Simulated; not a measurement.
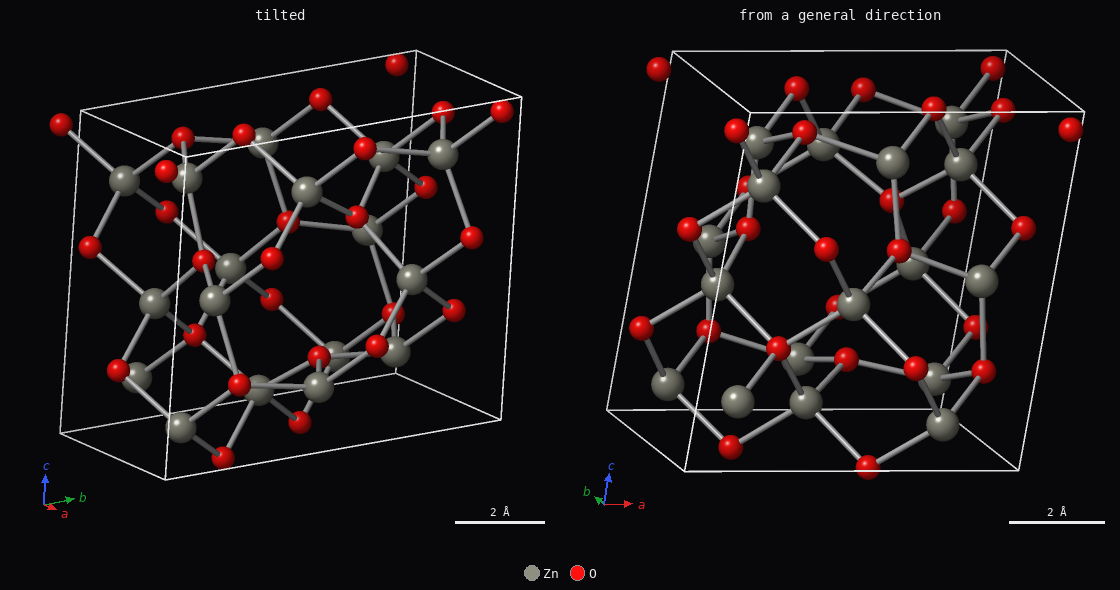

The image is a ball-and-stick drawing of a crystal, viewed slightly off an axis and from a general direction. The supercell is outlined; an atom on or near a face, edge or corner is repeated at each equivalent position. The host is ZnO, in a cell of 36 sites, and the cell is neutral.

> Which defect is modelled here, and what are its neighbours?

A zinc vacancy. Around the empty site lie four O at about 2.2 to 2.3 Å.

The numbers come from an electronic-structure code, DFT PBE, scalar-relativistic, plane waves, PAW, using a kinetic-energy cutoff of 420 eV, the zone sampled with 2×2×2 points, Gaussian smearing of 0.02 eV, collinear spins.

> Is the defect spin-polarised?

Yes, a net moment of 2.0 μB per cell in this solution.

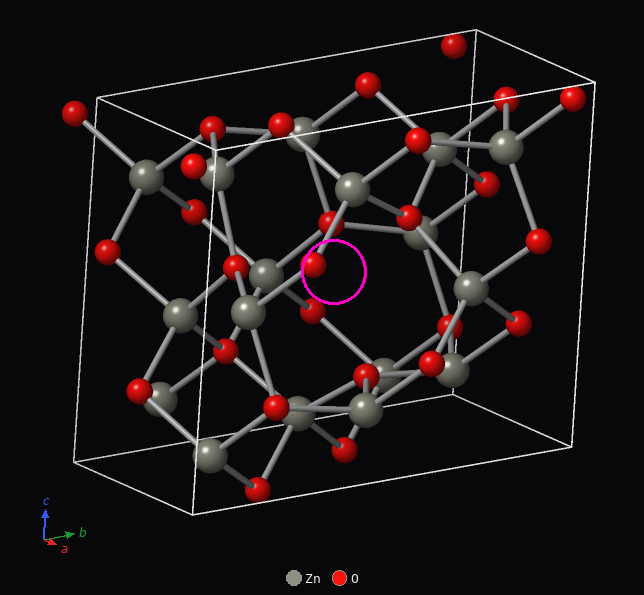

The same cell with a ring at the defect's site.

The atoms were relaxed in the host's cell with the program, DFT PBE, scalar-relativistic, plane waves, PAW.

Timing: the PBE relaxation behind this (35 atoms in its input) needed 2.5 min on 8 threads of Arm Neoverse V1, with a peak memory of 3.2 GiB. The machine was shared, and the program was a development build.
